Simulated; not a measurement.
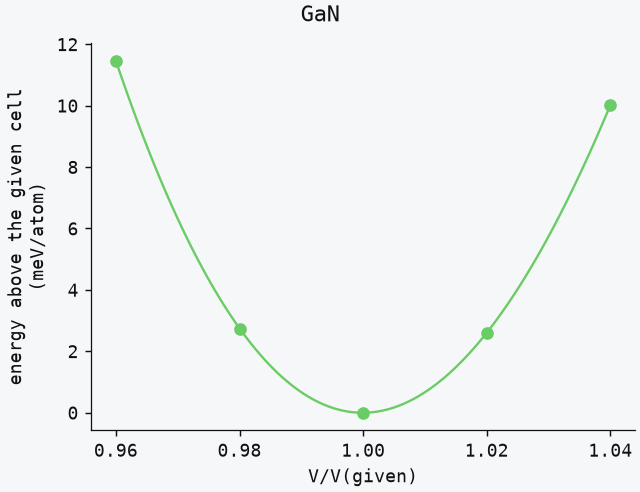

The figure shows the energy above the given cell against V/V(given) for GaN, space group P6_3mc (No. 186).

Structure:
```cif
data_structure
_symmetry_space_group_name_H-M 'P 1'
_symmetry_Int_Tables_number 1
_cell_length_a 3.1827
_cell_length_b 3.1827
_cell_length_c 5.1854
_cell_angle_alpha 90.000
_cell_angle_beta 90.000
_cell_angle_gamma 120.000
_cell_volume 45.49
loop_
_atom_site_label
_atom_site_type_symbol
_atom_site_fract_x
_atom_site_fract_y
_atom_site_fract_z
_atom_site_occupancy
Ga1 Ga 0.33333 0.66667 0.99919 1
Ga2 Ga 0.66667 0.33333 0.49919 1
N1 N 0.33333 0.66667 0.37581 1
N2 N 0.66667 0.33333 0.87581 1
```

Calculation: plane-wave density functional theory, PAW datasets, Gaussian smearing 0.05 eV: equation of state, the given cell scaled in volume with shape and atoms relaxed at each volume (as far as symmetry leaves them free); third-order Birch-Murnaghan fit. Level: PBEsol, no spin polarisation.

```
     setting     value
     PAW set    soft_2
 wave cutoff    420 eV
      k mesh   12×12×6
symmetry use  detected
```

V(given) is 11.37 Å³/atom.

From this curve and the settings, what does the calculation give for the pressure and gap on the k mesh at the same points?

The pressure falls from 8.4 GPa at V/V(given) 0.96 to −6.8 GPa at 1.04, and changes sign near 1.00. The gap on the k mesh stays open and runs from 2.144 eV at V/V(given) 0.96 to 1.617 eV at 1.04.

```json
{"V/V(given)": "0.96", "pressure (GPa)": "8.4", "gap on the k mesh (eV)": "2.144"}
{"V/V(given)": "0.98", "pressure (GPa)": "4.0", "gap on the k mesh (eV)": "2.008"}
{"V/V(given)": "1.00", "pressure (GPa)": "0.0", "gap on the k mesh (eV)": "1.875"}
{"V/V(given)": "1.02", "pressure (GPa)": "-3.6", "gap on the k mesh (eV)": "1.744"}
{"V/V(given)": "1.04", "pressure (GPa)": "-6.8", "gap on the k mesh (eV)": "1.617"}
```

Wall time of the runs with 4 atoms in the input, where recorded: PBEsol fixed-volume relaxation (4 runs), 6.7 to 7.1 s each; PBEsol single point, 18 s. They ran on 4 threads (processor not recorded). Each time covers all that its run computed. The program was a development build.
